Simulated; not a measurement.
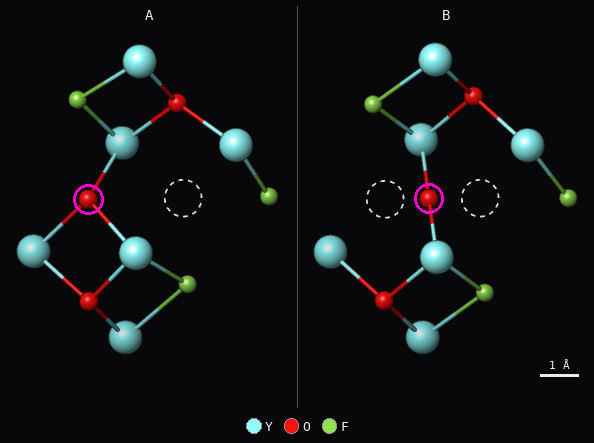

A vacancy jump of oxygen in YOF (R-3m phase), in a cell of charge +2 (on a uniform background) with 23 atoms, whose images lie 7.5 Å apart. One frame is the relaxed vacancy; in the other the neighbouring O atom (ringed) was set half-way along its jump of 2.76 Å and all atoms were relaxed in the symmetry of that start. Dashed circles mark empty sites. A ball-and-stick model of the slice 3.8 Å thick through the jump, out to 4.2 Å from its middle, seen across the jump.

Theory: DFT PBEsol, scalar-relativistic, plane waves, PAW. Settings: plane-wave cutoff 420 eV; k-point mesh 3 × 3 × 4; occupations gaussian; smearing width 0.05 eV; no spin polarisation; atoms relaxed in a fixed cell; force threshold 0.02 eV/Å.

What does the half-way point cost?

Frame B is the half-way start after relaxation. It lies 0.91 eV above the relaxed vacancy. The atom stays half-way, on the straight line. The symmetry of the start was kept and can hold it there, so for a path with one hump at the middle this is the barrier or an upper bound to it. There it has 2 Y as nearest neighbours, the closest at 2.03 Å. The gap on the mesh is 3.85 eV with the relaxed vacancy and 4.03 eV half-way.

Limits of the set-up: the periodic images lie only 7.5 Å apart, so the values are limited by the cell's size; the cell is charged, on a uniform background, and energies carry no finite-size correction.

Of two of the runs behind this (PBEsol relaxation; inputs of 23 atoms), the shorter needed 1.9 min of wall time and the longer 2.5 min, on 4 threads of Arm Neoverse V1. Launch command: `dft run input.yaml --threads 4 --pin off --max-ram 9216MiB --backend cpu --events-out ev --progress --plain --runs-dir out`. The hosts were shared with other jobs. The program was a development build.
